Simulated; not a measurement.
Ni2Ge

The calculation's input:

```
crystal:
  lattice:
    - [3.9798102787, 0.0, 0.0]
    - [-1.9899051393, 3.4466168036, 0.0]
    - [0.0, 0.0, 5.02387811]
  atoms:
    - { symbol: Ni, position: [0.66666667, 0.33333333, 0.25] }
    - { symbol: Ni, position: [0.33333333, 0.66666667, 0.75] }
    - { symbol: Ni, position: [0.0, 0.0, 0.0] }
    - { symbol: Ni, position: [0.0, 0.0, 0.5] }
    - { symbol: Ge, position: [0.66666667, 0.33333333, 0.75] }
    - { symbol: Ge, position: [0.33333333, 0.66666667, 0.25] }
basis:
  ecutwfc: 420
kpoints:
  mp_grid: { grid: [12, 12, 8] }
hamiltonian:
  xc: pbesol
scf:
  occupations: { method: gaussian, width: 0.1 }
output:
  forces: true
  stress: true
  eigenvalues: true
  write_density: true
  write_potential: true
  elf: true
  volumetric_format: npy
relax:
  adjacent_minimum: "off"
  f_tol: 0.005
  max_steps: 80
  cell: { stress_tol: 0.05 }
```

Launched as:

```sh
dft run input.yaml --threads 1 --pin off --max-ram 2560MiB --backend cpu --events-out ev --progress --plain --runs-dir out
```

Below, planes, directions and counts refer to the conventional cell (a = 3.97 Å, b = 3.97 Å, c = 5.01 Å, α = 90.00°, β = 90.00°, γ = 120.00°).

The fields are those of the run's last geometry, not of the input's.

Space group P6₃/mmc; a cell that goes back to a database of computed crystals (as listed there, or changed since), not necessarily the ambient phase; computed without spin polarisation.

The calculation used an electronic-structure code, DFT PBEsol, scalar-relativistic, plane waves, PAW.

What can the converged valence pseudo-density and electron localisation function tell about the bonding?

Answer. Ni–Ge (2.29 Å): ρ is about 0.51 e/Å³ halfway; the ELF is about 0.40 at the midpoint.

Metal or insulator at this level of theory?

Answer. It is gapless in this calculation (a metal or semimetal).

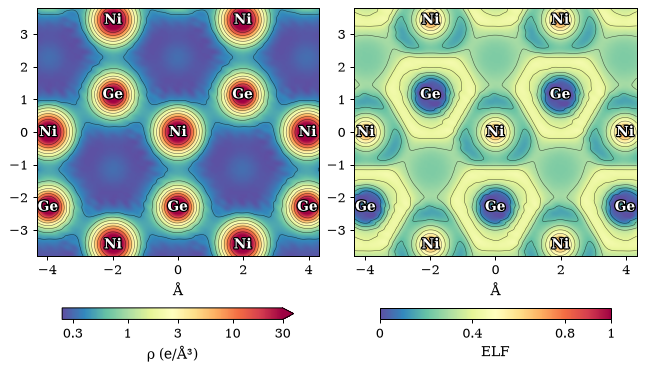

Computed valence pseudo-density and electron localisation function on the (001) plane of the conventional cell, in this order. 

In a PAW calculation such maps are meaningful between the atoms, not at the nuclei.
